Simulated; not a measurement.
## CuO: a changed input and its effect

System: CuO (4 atoms in the cell).
Method of run 1: DFT PBE, scalar-relativistic, plane waves, PAW, spin-polarised.

The structure derives from a Materials Project entry. Text and figures count atoms from 1; the logs count them from 0 in places.

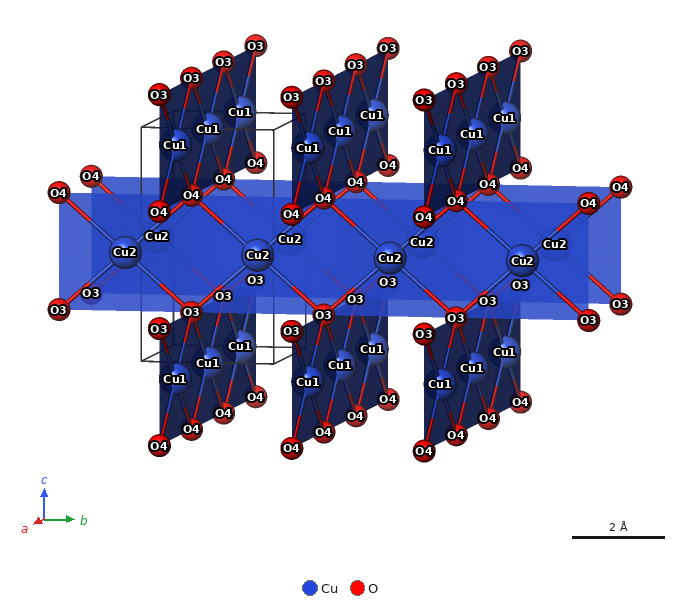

Figure 1. The structure as given in the input (polyhedral view of the cell of the calculation, repeated 2 × 3 × 1, seen slightly off an axis; polyhedra are completed across the faces of the cell; atoms are numbered from 1 in the order of the input). An atom can appear more than once, as a periodic image.

Input, run 1:
```yaml
crystal:
  lattice:
    - [1.990968, -2.15355, 0.0]
    - [1.990968, 2.15355, 0.0]
    - [0.0, 0.0, 5.155928]
  atoms:
    - { symbol: Cu, position: [0.0, 0.5, 0.0], spin: 1.0 }
    - { symbol: Cu, position: [0.5, 0.0, 0.5], spin: 1.0 }
    - { symbol: O, position: [0.5, 0.5, 0.25] }
    - { symbol: O, position: [0.5, 0.5, 0.75] }
basis:
  ecutwfc: 420
kpoints:
  mp_grid: { grid: [6, 6, 4] }
hamiltonian:
  xc: pbe
scf:
  occupations: { method: gaussian, width: 0.1 }
output:
  forces: true
  stress: true
  eigenvalues: true
  populations: true
magnetization:
  spin_polarized: true
```

Command:
```bash
dft run input.yaml --threads 1 --pin off --max-ram 2560MiB --backend cpu --events-out ev --progress --plain --runs-dir out
```

Hardware: 1 thread of Arm Neoverse V1, 24 GiB of memory available, shared host.

Output, shortened to warnings, some set-up lines, iterations and results (run 1):
```
WARN: the starting moments were not kept: the SCF closed with an absolute magnetisation of 4.3e-7 μB, where they sum to 2 μB in size (2 sites). That is at most 0.1 of that sum. Measured as dr2_m measures the in/out step, that magnetisation stands 5.2e-14 eV from none, at or under the dr2_threshold of 1.0e-7 eV: it is no larger than a step whose dr2_m would equal this threshold. The system may …
Basis set: ecut = 420 eV, 841 PW (Γ), exchange–correlation on 40×40×72 points (8 copies of the dense FFT grid, shifted against one another)
Symmetry: 8 space group operations
k-points: 39 of 144
Initial density: superposition of atomic densities (chi_scale 0.1, normalization cell, long waves kept (reshape's long-wave potential 0.00 eV rms))
[...]
SCF iter   1: F=—  HF=-14381.936850 eV  |F-HF|=—  |Δ(HF+E_count)|=         —  Δρ=8.23e-2 (↑8.23e-2 ↓7.98e-2)  dr2=2.84e-1  dr2_m=2.39e0  M=0.556 μB ∫|m|=0.617 μB  β_m=0.30  …
SCF iter   2: F=—  HF=-14382.197135 eV  |F-HF|=—  |Δ(HF+E_count)|=   2.60e-1  Δρ=6.65e-2 (↑6.65e-2 ↓5.16e-2)  dr2=1.81e-1  dr2_m=1.27e0  M=0.527 μB ∫|m|=0.584 μB  β_m=0.30  …
SCF iter   3: F=—  HF=-14382.357537 eV  |F-HF|=—  |Δ(HF+E_count)|=   1.60e-1  Δρ=5.14e-2 (↑5.14e-2 ↓3.91e-2)  dr2=1.08e-1  dr2_m=7.53e-1  M=0.456 μB ∫|m|=0.510 μB  β_m=0.30  …
SCF iter   4: F=—  HF=-14382.502911 eV  |F-HF|=—  |Δ(HF+E_count)|=   1.45e-1  Δρ=3.67e-2 (↑3.67e-2 ↓2.81e-2)  dr2=3.43e-2  dr2_m=4.24e-1  M=0.416 μB ∫|m|=0.468 μB  β_m=0.30  …
SCF iter   5: F=—  HF=-14382.519608 eV  |F-HF|=—  |Δ(HF+E_count)|=   1.67e-2  Δρ=2.74e-2 (↑2.74e-2 ↓2.54e-2)  dr2=3.93e-3  dr2_m=2.81e-1  M=0.346 μB ∫|m|=0.395 μB  β_m=0.30  …
[... 11 lines ...]
SCF iter  17: F=—  HF=-14382.572329 eV  |F-HF|=—  |Δ(HF+E_count)|=   2.53e-7  Δρ=1.17e-5 (↑5.93e-6 ↓1.17e-5)  dr2=9.11e-8  dr2_m=6.16e-9  M=0.000 μB ∫|m|=0.000 μB  β_m=0.84  …
SCF iter  18: F=—  HF=-14382.572329 eV  |F-HF|=—  |Δ(HF+E_count)|=   1.06e-8  Δρ=4.06e-6 (↑2.33e-6 ↓4.06e-6)  dr2=8.51e-9  dr2_m=5.65e-10  M=-0.000 μB ∫|m|=0.000 μB  β_m=0.92 …
SCF iter  19: F=—  HF=-14382.572329 eV  |F-HF|=—  |Δ(HF+E_count)|=   3.21e-9  Δρ=4.55e-7 (↑3.58e-7 ↓4.55e-7)  dr2=6.78e-11  dr2_m=5.65e-11  M=-0.000 μB ∫|m|=0.000 μB  …
SCF iter  20: F=-14382.572329 eV  HF=-14382.572329 eV  |F-HF|=0.00e0  |Δ(HF+E_count)|=  6.37e-11  Δρ=7.97e-8 (↑7.95e-8 ↓7.97e-8)  dr2=1.64e-11  dr2_m=1.35e-13  M=-0.000 μB …
SCF 1 converged in 20 iterations: F = -14382.572329 eV  dr2 = 1.64e-11
WARN: the starting moments were not kept: the SCF closed with an absolute magnetisation of 4.3e-7 μB, where they sum to 2 μB in size (2 sites). That is at most 0.1 of that sum. Measured as dr2_m measures the in/out step, that magnetisation stands 5.2e-14 eV from none, at or under the dr2_threshold …
SCF converged after 20 iterations
Magnetization: -0.0000 μB (25.0000 up, 25.0000 down)
Absolute magnetization: 0.0000 μB (∫|ρ↑−ρ↓|, with the PAW one-centre terms)
Spin contamination: 0.0000 ħ² per cell (⟨S²⟩ above its minimum at these occupations)
Per-site moments (μB) at R_I (Å): [(-4.9423296848524506e-8, 0.8053693978757361), (-4.94232972807709e-8, 0.8053693978757362), (4.46424847313263e-8, 0.8053693978757362), (4.464248476167101e-8, 0.8053693978757361)]
Free energy (F): -14382.572329 eV
Harris-Foulkes:  -14382.572329 eV  (|F-HF|=0.00e0)
Internal energy: -14382.564013 eV  (E = F + TS)
E sigma→0 (E₀):  -14382.568171 eV
Entropy (-TS):   -0.008316 eV (-2.079 meV/atom)
Fermi energy:    10.923256 eV
--- Per-component energies (eV) ---
  E_band       = -924.972380
  E_kinetic    = 941.544972
  E_local      = -10139.846608  (includes V_loc(G=0)·N_el)
  E_nonlocal   = 876.074292
  E_hartree    = 4389.439737
  E_xc         = -323.464011
  E_vxc        = -415.159693  (∫ρ·V_xc dr)
[...]
```

The input of run 2 differs as follows (lines with − go, lines with + come):
```diff
-    - { symbol: Cu, position: [0.0, 0.5, 0.0], spin: 1.0 }
-    - { symbol: Cu, position: [0.5, 0.0, 0.5], spin: 1.0 }
+    - { symbol: Cu, position: [0.0, 0.5, 0.0] }
+    - { symbol: Cu, position: [0.5, 0.0, 0.5] }
-  mp_grid: { grid: [6, 6, 4] }
+  mp_grid: { grid: [14, 14, 8] }
-magnetization:
-  spin_polarized: true
```

Predict how the results change.

With the same functional and potentials, run 2 lies 2.8 meV per atom higher (other lines of the input change too). The SCF takes 7 iterations against 20. The irreducible k-points go from 39 to 285. On the same kind of shared host run 2 took about 1.7 times as long. The two runs start from different initial densities, which also moves the count.

Output, shortened to warnings, some set-up lines, iterations and results (run 2):
```
Basis set: ecut = 420 eV, 841 PW (Γ), exchange–correlation on 40×40×72 points (8 copies of the dense FFT grid, shifted against one another)
Symmetry: 8 space group operations
k-points: 285 of 1568
Initial density: superposition of atomic densities (neutral atoms: chi_scale 0, normalization atom), corrected by the library's trained network
[...]
SCF iter   1: F=—  HF=-14382.561832 eV  |F-HF|=—  |Δ(HF+E_count)|=         —  Δρ=5.48e-3  dr2=4.32e-3  ethr=1.77e-3  ⟨swp⟩=5.1  Hψ=30057  notcnv=0
SCF iter   2: F=—  HF=-14382.561458 eV  |F-HF|=—  |Δ(HF+E_count)|=   3.75e-4  Δρ=1.53e-3  dr2=4.39e-4  ethr=8.63e-6  ⟨swp⟩=2.0  Hψ=15353  notcnv=0
SCF iter   3: F=—  HF=-14382.561386 eV  |F-HF|=—  |Δ(HF+E_count)|=   7.17e-5  Δρ=4.87e-4  dr2=7.98e-5  ethr=8.78e-7  ⟨swp⟩=2.0  Hψ=13266  notcnv=0
SCF iter   4: F=—  HF=-14382.561255 eV  |F-HF|=—  |Δ(HF+E_count)|=   1.30e-4  Δρ=7.10e-4  dr2=1.30e-4  ethr=1.60e-7  ⟨swp⟩=2.0  Hψ=15606  notcnv=0
SCF iter   5: F=—  HF=-14382.561226 eV  |F-HF|=—  |Δ(HF+E_count)|=   2.94e-5  Δρ=2.11e-4  dr2=1.11e-5  ethr=1.60e-7  ⟨swp⟩=2.0  Hψ=11118  notcnv=0
SCF iter   6: F=—  HF=-14382.561224 eV  |F-HF|=—  |Δ(HF+E_count)|=   2.26e-6  Δρ=5.33e-5  dr2=7.86e-7  ethr=2.22e-8  ⟨swp⟩=2.0  Hψ=10914  notcnv=0
SCF iter   7: F=-14382.561224 eV  HF=-14382.561224 eV  |F-HF|=1.69e-8  |Δ(HF+E_count)|=   1.34e-7  Δρ=7.66e-6  dr2=1.66e-8  ethr=2.00e-10  ⟨swp⟩=4.1  Hψ=35024  notcnv=0
SCF 1 converged in 7 iterations: F = -14382.561224 eV  dr2 = 1.66e-8
SCF converged after 7 iterations
Free energy (F): -14382.561224 eV
Harris-Foulkes:  -14382.561224 eV  (|F-HF|=1.69e-8)
Internal energy: -14382.548126 eV  (E = F + TS)
E sigma→0 (E₀):  -14382.554675 eV
Entropy (-TS):   -0.013097 eV (-3.274 meV/atom)
Fermi energy:    10.918661 eV
--- Per-component energies (eV) ---
  E_band       = -924.961178
  E_kinetic    = 941.550032
  E_local      = -10139.813048  (includes V_loc(G=0)·N_el)
  E_nonlocal   = 876.041301
  E_hartree    = 4389.409478
  E_xc         = -323.461903
  E_vxc        = -415.157089  (∫ρ·V_xc dr)
  E_paw        = -3637.375778  (= ΣΔE_a)
  E_vpaw       = -966.392464  (= ΣTr[D̂ρ^β])
  E_aug_tail   = 0.005607  (compensation charges beyond the density's cutoff)
  E_ewald      = -6488.903815
  E_smearing   = -0.013097  (= −TS)
  E_closure    = 0.000000  (closes the sum)
  Σ components = -14382.561224   (vs F -14382.561224, Δ=0.00e0)
--- Forces (eV/Å), atoms counted from 1 ---
  atom   1  Cu     0.00000000     0.00000000     0.00000000
  atom   2  Cu     0.00000000     0.00000000     0.00000000
  atom   3  O      0.00000000     0.00000000     0.00000000
  atom   4  O      0.00000000     0.00000000    -0.00000000
  max |Σ_I F_I| component: 6.31e-30 eV/Å
--- Stress (GPa, compression-positive) ---
        2.053924      -0.000000       0.000000
       -0.000000       0.949167       0.000000
        0.000000       0.000000       1.226678
  P = ⅓ Tr σ = 1.4099 GPa (14.099 kbar)
--- Löwdin populations: 4 sites ---
  site symbol       q [e]
     0     Cu     18.0122
     1     Cu     18.0122
     2      O      6.8779
     3      O      6.8779
  spilling = 0.004396 (of n_electrons = 50.000000)
```

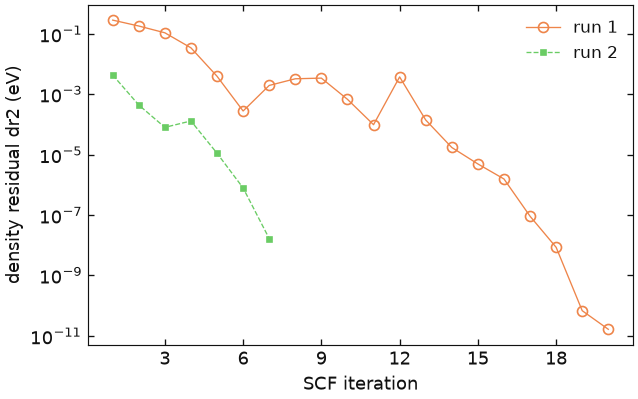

Figure 2. Convergence of the two runs: density residual dr2 against the SCF iteration. Run 1 takes 20 iterations in all, and run 2 takes 7.

The two runs side by side:

| quantity | run 1 | run 2 |
| --- | --- | --- |
| outcome | converged | converged |
| free energy per atom (eV) | −3595.6431 | −3595.6403 |
| energy per atom, smearing taken to zero (eV) | −3595.6420 | −3595.6387 |
| gap on the mesh (eV) | 0.00 | 0.00 |
| net moment of the cell (μB) | 0.00 | – |
| absolute moment of the cell (μB) | 0.00 | – |
| pressure (GPa) | 1.35 | 1.41 |
| largest force (eV/Å) | 0.000 | 0.000 |
| SCF iterations | 20 | 7 |
| irreducible k-points | 39 | 285 |
| plane waves at Γ | 841 | 841 |
| wall time (shared host) | 11 s | 20 s |

For run 1: Warnings: starting moments were lost or changed. For run 2: The run has no spin polarisation, so a magnetic state may lie lower.
